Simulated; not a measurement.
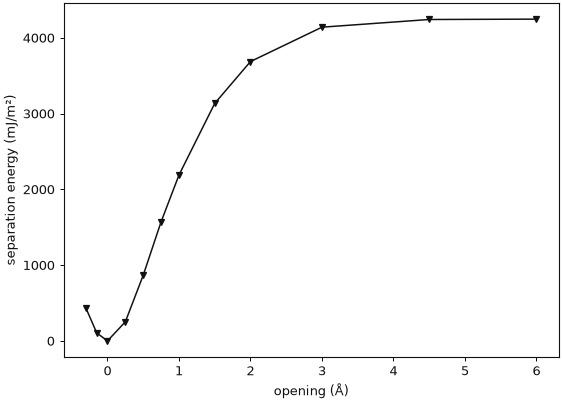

Plotted: separation energy against opening for Si₇Ge, space group P-43m (No. 215).

The given structure:
```xyz
16
Lattice="0.0000 -5.4592 0.0000 0.0000 0.0000 -5.4592 10.9184 0.0000 0.0000" Properties=species:S:1:pos:R:3 pbc="T T T"
Si    7.5276   -4.0802   -4.0802
Si    2.0685   -4.0802   -4.0802
Si    6.1487   -2.7296   -2.7296
Si    0.6895   -2.7296   -2.7296
Si    8.8783   -2.7296   -5.4592
Si    3.4191   -2.7296   -5.4592
Si    8.8783   -5.4592   -2.7296
Si    3.4191   -5.4592   -2.7296
Si   10.2289   -4.0802   -1.3790
Si    4.7697   -4.0802   -1.3790
Si   10.2289   -1.3790   -4.0802
Si    4.7697   -1.3790   -4.0802
Si    7.5276   -1.3790   -1.3790
Si    2.0685   -1.3790   -1.3790
Ge    6.1487   -5.4592   -5.4592
Ge    0.6895   -5.4592   -5.4592
```

How it was computed, with an electronic-structure code: rigid opening of a crystal across a plane by lengthening cell vector c along the normal, one cut a cell, unrelaxed, by plane-wave density functional theory with PAW datasets, free energies less that of the undisturbed cell; scalar-relativistic. Level: PBEsol, no spin polarisation.

- wave cutoff: 420 eV
- k mesh: 6×6×3
- occupations: Gaussian
- smearing width: 0.03 eV
- k shift: (0, 0, 0) (mesh steps)
- start: relaxed
- height of the cut: 0 (fraction of cell vector c)

From this curve and the settings, what does the calculation give for the traction and gap on the k mesh at the same points?

The traction goes from −28.89 GPa at opening −0.30 Å to 0.01 GPa at 6.00 Å, not monotonically, with a high of 28.73 GPa at 0.50 Å. The gap on the k mesh is closed at 9 of the 12 points and is largest, 0.279 eV, at 0.00 Å.

```tsv
opening (Å)	traction (GPa)	gap on the k mesh (eV)
-0.30	-28.89	0.000
-0.15	-14.27	0.210
0.00	0.00	0.279
0.25	18.86	0.073
0.50	28.73	0.000
0.75	26.95	0.000
1.00	22.96	0.000
1.50	15.07	0.000
2.00	8.00	0.000
3.00	2.13	0.000
4.50	0.10	0.000
6.00	0.01	0.000
```

Caveats: narrow smearing for a metal; odd k mesh can miss points on the zone edge.

Timing: 12 of the runs behind this (PBEsol single point; inputs of 16 atoms) took 16 to 34 s of wall time each (median 25 s), on 2 threads of Intel Xeon Platinum 8175M (Skylake/Cascade Lake). Launch command: `dft run input.yaml --threads 2 --pin off --max-ram 5120MiB --backend cpu --events-out ev --progress --plain --runs-dir out`. The hosts were shared with other jobs. The program was a development build.
